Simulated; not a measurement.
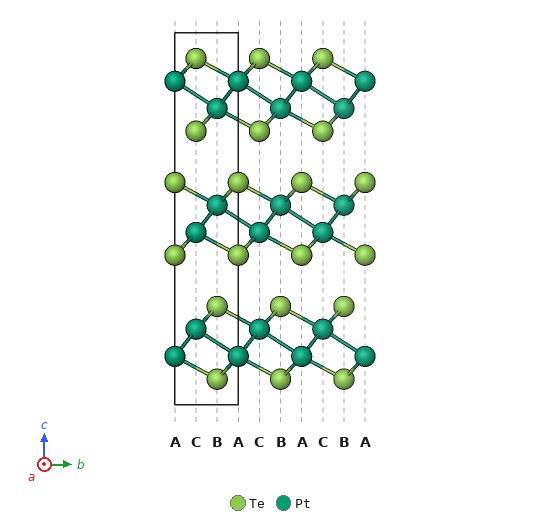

The picture looks along a close-packed row of the hexagonal mesh; c points upwards. The dashed lines mark the three columns A (0, 0), B (1/3, 2/3) and C (2/3, 1/3). The sequence starts with the first layer at or above the cell's origin.

The compound is TePt, taken as a calculation's input that goes back to an entry of the Crystallography Open Database (an earlier step may have relaxed or displaced it).

### Give the sequence of layers in one repeat, with element and column.

Te(B) – Pt(A) – Pt(C) – Te(B) – Te(A) – Pt(C) – Pt(B) – Te(A) – Te(C) – Pt(B) – Pt(A) – Te(C) (twelve layers in 20.16 Å).

Cost: the HSE06 single point behind this (4 atoms in its input) took 40 s of wall time on 4 threads of Arm Neoverse N1, with a peak memory of 1.6 GiB. The host was shared with other jobs. The program was a development build.
